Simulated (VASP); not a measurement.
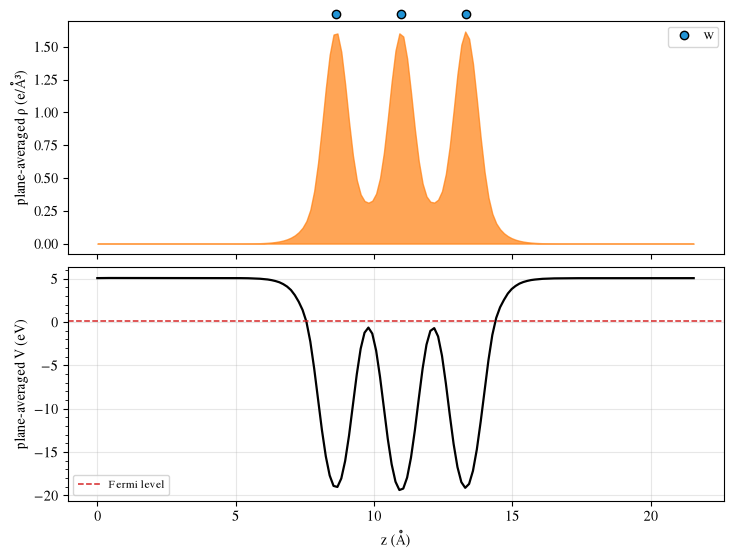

*W (slab). Plane average of the electrostatic potential (local pseudopotential plus Hartree) felt by an electron and of the valence electron density across the slab. Circles mark the heights of the atoms.*

Computed with Kohn-Sham DFT of a periodic cell, PBE, VASP PAW PBE potentials, recommended in VASP.

The density is the valence pseudo-density of a PAW calculation; it isn't the true density close to the nuclei.

```cif
data_structure
_symmetry_space_group_name_H-M 'P 1'
_symmetry_Int_Tables_number 1
_cell_length_a 2.8546
_cell_length_b 2.8546
_cell_length_c 21.6971
_cell_angle_alpha 90.000
_cell_angle_beta 90.000
_cell_angle_gamma 120.000
_cell_volume 153.12
loop_
_atom_site_label
_atom_site_type_symbol
_atom_site_fract_x
_atom_site_fract_y
_atom_site_fract_z
_atom_site_occupancy
W1 W 0.66667 0.33333 0.18436 1
W2 W 0.33333 0.66667 0.29260 1
W3 W 0.00000 0.00000 0.40084 1
```

How far above the Fermi level of the calculation is the vacuum level?

Answer. 4.9 eV.

What are the slab's thickness and the vacuum gap?

Answer. The outermost nuclei are 4.7 Å apart, in 3 atomic planes; the rest of the cell's height, 17.0 Å, is vacuum.

Run time: the PBE single point behind this (3 atoms in its input) took 3.4 min on one MPI rank of AMD EPYC 7R43 (Zen 3). The command was `mpirun -np 1 vasp_std > vasp.out`. The host was shared, so the time is rough.
